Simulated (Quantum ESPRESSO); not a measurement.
**Electronic-structure run of HfN (part 1 of 2)**

System: HfN (2 atoms in the cell).
Method: Kohn-Sham DFT of a periodic cell, LDA, PseudoDojo 0.4.1 SR LDA standard (Quantum ESPRESSO 7.5).

The structure derives from an entry of the Crystallography Open Database.

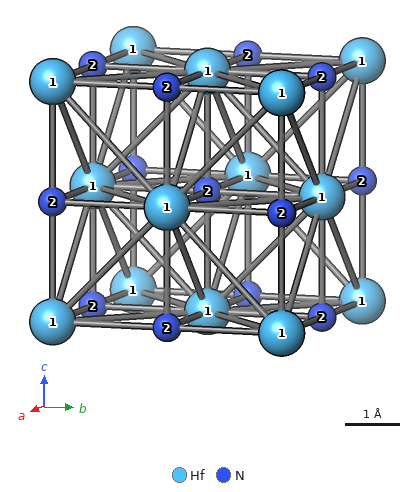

Figure 1. The structure as given in the input (ball-and-stick view of the cell 4 times as large as that of the calculation, set on its symmetry axes, seen slightly off an axis; atoms are numbered from 1 in the order of the input). Near neighbours in the crystal (not all of them lie inside the picture): Hf has 12 Hf at 3.19 Å and 6 N at 2.26 Å; N has 6 Hf at 2.26 Å.

Input
```
&CONTROL
  calculation = 'scf'
  prefix = 'pwscf'
  outdir = './tmp'
  pseudo_dir = './pseudo'
  tprnfor = .true.
  tstress = .true.
  disk_io = 'low'
/
&SYSTEM
  ibrav = 0
  nat = 2
  ntyp = 2
  ecutwfc = 84
  nbnd = 15
  occupations = 'tetrahedra_opt'
/
&ELECTRONS
  conv_thr = 4d-10
  electron_maxstep = 120
  mixing_beta = 0.5
/
ATOMIC_SPECIES
Hf   178.4900 Hf.upf
N     14.0070 N.upf
CELL_PARAMETERS angstrom
   0.0000000000    2.2560000000    2.2560000000
   2.2560000000    0.0000000000    2.2560000000
   2.2560000000    2.2560000000    0.0000000000
ATOMIC_POSITIONS crystal
Hf     0.0000000000    0.0000000000    0.0000000000
N      0.5000000000    0.5000000000    0.5000000000
K_POINTS automatic
10 10 10 0 0 0
```

File bands.in
```
&CONTROL
  calculation = 'bands'
  prefix = 'pwscf'
  outdir = './tmp'
  pseudo_dir = './pseudo'
  disk_io = 'low'
  verbosity = 'high'
/
&SYSTEM
  ibrav = 0
  nat = 2
  ntyp = 2
  ecutwfc = 84
  nbnd = 15
  occupations = 'tetrahedra_opt'
/
&ELECTRONS
  conv_thr = 1d-08
  electron_maxstep = 120
  mixing_beta = 0.5
  diago_full_acc = .true.
/
ATOMIC_SPECIES
Hf   178.4900 Hf.upf
N     14.0070 N.upf
CELL_PARAMETERS angstrom
   0.0000000000    2.2560000000    2.2560000000
   2.2560000000    0.0000000000    2.2560000000
   2.2560000000    2.2560000000    0.0000000000
ATOMIC_POSITIONS crystal
Hf     0.0000000000    0.0000000000    0.0000000000
N      0.5000000000    0.5000000000    0.5000000000
K_POINTS crystal
60
 0.0000000000  0.0000000000  0.0000000000 1
 0.0625000000  0.0000000000  0.0625000000 1
 0.1250000000  0.0000000000  0.1250000000 1
 0.1875000000  0.0000000000  0.1875000000 1
 0.2500000000  0.0000000000  0.2500000000 1
 0.3125000000  0.0000000000  0.3125000000 1
 0.3750000000  0.0000000000  0.3750000000 1
 0.4375000000  0.0000000000  0.4375000000 1
 0.5000000000  0.0000000000  0.5000000000 1
 0.5000000000  0.0625000000  0.5625000000 1
 0.5000000000  0.1250000000  0.6250000000 1
 0.5000000000  0.1875000000  0.6875000000 1
 0.5000000000  0.2500000000  0.7500000000 1
 0.4375000000  0.3125000000  0.7500000000 1
 0.3750000000  0.3750000000  0.7500000000 1
 0.3375000000  0.3375000000  0.6750000000 1
 0.3000000000  0.3000000000  0.6000000000 1
 0.2625000000  0.2625000000  0.5250000000 1
 0.2250000000  0.2250000000  0.4500000000 1
 0.1875000000  0.1875000000  0.3750000000 1
 0.1500000000  0.1500000000  0.3000000000 1
 0.1125000000  0.1125000000  0.2250000000 1
 0.0750000000  0.0750000000  0.1500000000 1
 0.0375000000  0.0375000000  0.0750000000 1
 0.0000000000  0.0000000000  0.0000000000 1
 0.0625000000  0.0625000000  0.0625000000 1
 0.1250000000  0.1250000000  0.1250000000 1
 0.1875000000  0.1875000000  0.1875000000 1
 0.2500000000  0.2500000000  0.2500000000 1
 0.3125000000  0.3125000000  0.3125000000 1
 0.3750000000  0.3750000000  0.3750000000 1
 0.4375000000  0.4375000000  0.4375000000 1
 0.5000000000  0.5000000000  0.5000000000 1
 0.5250000000  0.4500000000  0.5250000000 1
 0.5500000000  0.4000000000  0.5500000000 1
 0.5750000000  0.3500000000  0.5750000000 1
 0.6000000000  0.3000000000  0.6000000000 1
 0.6250000000  0.2500000000  0.6250000000 1
 0.5833333333  0.2500000000  0.6666666667 1
 0.5416666667  0.2500000000  0.7083333333 1
 0.5000000000  0.2500000000  0.7500000000 1
 0.5000000000  0.2857142857  0.7142857143 1
 0.5000000000  0.3214285714  0.6785714286 1
 0.5000000000  0.3571428571  0.6428571429 1
 0.5000000000  0.3928571429  0.6071428571 1
 0.5000000000  0.4285714286  0.5714285714 1
 0.5000000000  0.4642857143  0.5357142857 1
 0.5000000000  0.5000000000  0.5000000000 1
 0.4821428571  0.4821428571  0.5357142857 1
 0.4642857143  0.4642857143  0.5714285714 1
 0.4464285714  0.4464285714  0.6071428571 1
 0.4285714286  0.4285714286  0.6428571429 1
 0.4107142857  0.4107142857  0.6785714286 1
 0.3928571429  0.3928571429  0.7142857143 1
 0.3750000000  0.3750000000  0.7500000000 1
 0.6250000000  0.2500000000  0.6250000000 1
 0.5937500000  0.1875000000  0.5937500000 1
 0.5625000000  0.1250000000  0.5625000000 1
 0.5312500000  0.0625000000  0.5312500000 1
 0.5000000000  0.0000000000  0.5000000000 1
```

Launch command:
```bash
OMP_NUM_THREADS=1 pw.x -in pw.in > pw.out
OMP_NUM_THREADS=1 pw.x -in bands.in > bands.out
```

Log
```
This program is part of the open-source Quantum ESPRESSO suite
     for quantum simulation of materials; please cite
         "P. Giannozzi et al., J. Phys.:Condens. Matter 21 395502 (2009);
         "P. Giannozzi et al., J. Phys.:Condens. Matter 29 465901 (2017);
         "P. Giannozzi et al., J. Chem. Phys. 152 154105 (2020);
          URL
     in publications or presentations arising from this work. More details at

     Message from routine iosys:
     BEWARE:  force calculation with tetrahedra (not recommanded)
     Message from routine iosys:
     BEWARE: stress calculation with tetrahedra (not recommanded)
     Message from routine setup:
     using ibrav=0 with symmetry is DISCOURAGED, use correct ibrav instead
     [opt_tetra]  Optimized tetrahedron method is used.

     G-vector sticks info
     --------------------
     sticks:   dense  smooth     PW     G-vecs:    dense   smooth      PW
     Sum         847     847    253                16145    16145    2733

     Using Slab Decomposition

     bravais-lattice index     =            0
     lattice parameter (alat)  =       6.0291  a.u.
     unit-cell volume          =     154.9687 (a.u.)^3
     number of atoms/cell      =            2
     number of atomic types    =            2
     number of electrons       =        17.00
     number of Kohn-Sham states=           15
     kinetic-energy cutoff     =      84.0000  Ry
     charge density cutoff     =     336.0000  Ry
     scf convergence threshold =      4.0E-10
     mixing beta               =       0.5000
     number of iterations used =            8  plain     mixing
     Exchange-correlation= SLA  PW   NOGX NOGC
                           (   1   4   0   0   0   0   0)

     celldm(1)=   6.029107  celldm(2)=   0.000000  celldm(3)=   0.000000
     celldm(4)=   0.000000  celldm(5)=   0.000000  celldm(6)=   0.000000

     crystal axes: (cart. coord. in units of alat)
               a(1) = (   0.000000   0.707107   0.707107 )
               a(2) = (   0.707107   0.000000   0.707107 )
               a(3) = (   0.707107   0.707107   0.000000 )

     reciprocal axes: (cart. coord. in units 2 pi/alat)
               b(1) = ( -0.707107  0.707107  0.707107 )
               b(2) = (  0.707107 -0.707107  0.707107 )
               b(3) = (  0.707107  0.707107 -0.707107 )

     PseudoPot. # 1 for Hf read from file:
     Hf.upf
     Pseudo is Norm-conserving + core correction, Zval = 12.0
     Generated using ONCVPSP code by D. R. Hamann
     Using radial grid of 1618 points,  8 beta functions with:
                l(1) =   0
                l(2) =   0
                l(3) =   1
                l(4) =   1
                l(5) =   2
                l(6) =   2
                l(7) =   3
                l(8) =   3

     PseudoPot. # 2 for N  read from file:
     N.upf
     Pseudo is Norm-conserving + core correction, Zval =  5.0
     Generated using ONCVPSP code by D. R. Hamann
     Using radial grid of 1058 points,  4 beta functions with:
                l(1) =   0
                l(2) =   0
                l(3) =   1
                l(4) =   1

     atomic species   valence    mass     pseudopotential
     Hf               12.00   178.49000     Hf( 1.00)
     N                 5.00    14.00700     N ( 1.00)

     48 Sym. Ops., with inversion, found

   Cartesian axes

     site n.     atom                  positions (alat units)
         1        Hf     tau(   1) = (   0.0000000   0.0000000   0.0000000  )
         2        N      tau(   2) = (   0.7071068   0.7071068   0.7071068  )

     number of k points=    47 (tetrahedron method)
                       cart. coord. in units 2pi/alat
        k(    1) = (   0.0000000   0.0000000   0.0000000), wk =   0.0020000
        k(    2) = (   0.0707107   0.0707107  -0.0707107), wk =   0.0160000
        k(    3) = (   0.1414214   0.1414214  -0.1414214), wk =   0.0160000
        k(    4) = (   0.2121320   0.2121320  -0.2121320), wk =   0.0160000
        k(    5) = (   0.2828427   0.2828427  -0.2828427), wk =   0.0160000
        k(    6) = (  -0.3535534  -0.3535534   0.3535534), wk =   0.0080000
        k(    7) = (   0.1414214   0.0000000  -0.0000000), wk =   0.0120000
        k(    8) = (   0.2121320   0.0707107  -0.0707107), wk =   0.0480000
        k(    9) = (   0.2828427   0.1414214  -0.1414214), wk =   0.0480000
        k(   10) = (   0.3535534   0.2121320  -0.2121320), wk =   0.0480000
        k(   11) = (  -0.2828427  -0.4242641   0.4242641), wk =   0.0480000
        k(   12) = (  -0.2121320  -0.3535534   0.3535534), wk =   0.0480000
        k(   13) = (  -0.1414214  -0.2828427   0.2828427), wk =   0.0480000
        k(   14) = (  -0.0707107  -0.2121320   0.2121320), wk =   0.0480000
        k(   15) = (   0.0000000  -0.1414214   0.1414214), wk =   0.0240000
        k(   16) = (   0.2828427   0.0000000  -0.0000000), wk =   0.0120000
        k(   17) = (   0.3535534   0.0707107  -0.0707107), wk =   0.0480000
        k(   18) = (   0.4242641   0.1414214  -0.1414214), wk =   0.0480000
        k(   19) = (  -0.2121320  -0.4949747   0.4949747), wk =   0.0480000
        k(   20) = (  -0.1414214  -0.4242641   0.4242641), wk =   0.0480000
        k(   21) = (  -0.0707107  -0.3535534   0.3535534), wk =   0.0480000
        k(   22) = (   0.0000000  -0.2828427   0.2828427), wk =   0.0240000
        k(   23) = (   0.4242641  -0.0000000   0.0000000), wk =   0.0120000
        k(   24) = (   0.4949747   0.0707107  -0.0707107), wk =   0.0480000
        k(   25) = (  -0.1414214  -0.5656854   0.5656854), wk =   0.0480000
        k(   26) = (  -0.0707107  -0.4949747   0.4949747), wk =   0.0480000
        k(   27) = (  -0.0000000  -0.4242641   0.4242641), wk =   0.0240000
        k(   28) = (   0.5656854   0.0000000  -0.0000000), wk =   0.0120000
        k(   29) = (  -0.0707107  -0.6363961   0.6363961), wk =   0.0480000
        k(   30) = (   0.0000000  -0.5656854   0.5656854), wk =   0.0240000
        k(   31) = (  -0.7071068  -0.0000000   0.0000000), wk =   0.0060000
        k(   32) = (   0.2828427   0.1414214   0.0000000), wk =   0.0480000
        k(   33) = (   0.3535534   0.2121320  -0.0707107), wk =   0.0960000
        k(   34) = (  -0.2828427  -0.4242641   0.5656854), wk =   0.0960000
        k(   35) = (  -0.2121320  -0.3535534   0.4949747), wk =   0.0480000
        k(   36) = (   0.4242641   0.1414214  -0.0000000), wk =   0.0480000
        k(   37) = (  -0.2121320  -0.4949747   0.6363961), wk =   0.0960000
        k(   38) = (  -0.1414214  -0.4242641   0.5656854), wk =   0.0960000
        k(   39) = (  -0.0707107  -0.3535534   0.4949747), wk =   0.0960000
        k(   40) = (   0.0000000  -0.2828427   0.4242641), wk =   0.0480000
        k(   41) = (  -0.1414214  -0.5656854   0.7071068), wk =   0.0480000
        k(   42) = (  -0.0707107  -0.4949747   0.6363961), wk =   0.0960000
        k(   43) = (  -0.0000000  -0.4242641   0.5656854), wk =   0.0480000
        k(   44) = (  -0.7071068   0.1414214  -0.0000000), wk =   0.0240000
        k(   45) = (  -0.1414214  -0.4242641   0.7071068), wk =   0.0480000
        k(   46) = (  -0.0707107  -0.3535534   0.6363961), wk =   0.0480000
        k(   47) = (  -0.7071068   0.2828427  -0.0000000), wk =   0.0240000

     Dense  grid:    16145 G-vectors     FFT dimensions: (  36,  36,  36)

     Initial potential from superposition of free atoms

     starting charge      16.9985, renormalised to      17.0000
     Starting wfcs are   14 randomized atomic wfcs +    1 random wfcs

     Self-consistent Calculation

     iteration #  1     ecut=    84.00 Ry     beta= 0.50
     Davidson diagonalization with overlap
     ethr =  1.00E-02,  avg # of iterations =  4.4

     total energy              =    -133.71593752 Ry
     estimated scf accuracy    <       0.53163737 Ry

     iteration #  2     ecut=    84.00 Ry     beta= 0.50
     Davidson diagonalization with overlap
     ethr =  3.13E-03,  avg # of iterations =  2.0

     total energy              =    -133.87253592 Ry
     estimated scf accuracy    <       0.27234905 Ry

     iteration #  3     ecut=    84.00 Ry     beta= 0.50
     Davidson diagonalization with overlap
     ethr =  1.60E-03,  avg # of iterations =  1.4

     total energy              =    -133.92138496 Ry
     estimated scf accuracy    <       0.00339478 Ry

     iteration #  4     ecut=    84.00 Ry     beta= 0.50
     Davidson diagonalization with overlap
     ethr =  2.00E-05,  avg # of iterations =  3.3

     total energy              =    -133.92175984 Ry
     estimated scf accuracy    <       0.00315043 Ry

     iteration #  5     ecut=    84.00 Ry     beta= 0.50
     Davidson diagonalization with overlap
     ethr =  1.85E-05,  avg # of iterations =  1.0

     total energy              =    -133.92180147 Ry
     estimated scf accuracy    <       0.00023148 Ry

     iteration #  6     ecut=    84.00 Ry     beta= 0.50
     Davidson diagonalization with overlap
     ethr =  1.36E-06,  avg # of iterations =  2.3

     total energy              =    -133.92179936 Ry
     estimated scf accuracy    <       0.00004706 Ry

     iteration #  7     ecut=    84.00 Ry     beta= 0.50
     Davidson diagonalization with overlap
     ethr =  2.77E-07,  avg # of iterations =  1.7

     total energy              =    -133.92179657 Ry
     estimated scf accuracy    <       0.00001135 Ry

     iteration #  8     ecut=    84.00 Ry     beta= 0.50
     Davidson diagonalization with overlap
     ethr =  6.68E-08,  avg # of iterations =  2.0

     total energy              =    -133.92179749 Ry
     estimated scf accuracy    <       0.00000036 Ry

     iteration #  9     ecut=    84.00 Ry     beta= 0.50
     Davidson diagonalization with overlap
     ethr =  2.13E-09,  avg # of iterations =  2.4

     total energy              =    -133.92179760 Ry
     estimated scf accuracy    <       0.00000003 Ry

     iteration # 10     ecut=    84.00 Ry     beta= 0.50
     Davidson diagonalization with overlap
     ethr =  1.61E-10,  avg # of iterations =  2.0

     total energy              =    -133.92179760 Ry
     estimated scf accuracy    <          1.2E-09 Ry

     iteration # 11     ecut=    84.00 Ry     beta= 0.50
     Davidson diagonalization with overlap
     ethr =  7.00E-12,  avg # of iterations =  2.0

     End of self-consistent calculation
```

The LDA band structure behind this (2 atoms in its input) lasted 22 s of wall time on one thread of Intel Xeon at 2.6 GHz (Ice Lake). The host was shared, so the time is rough.
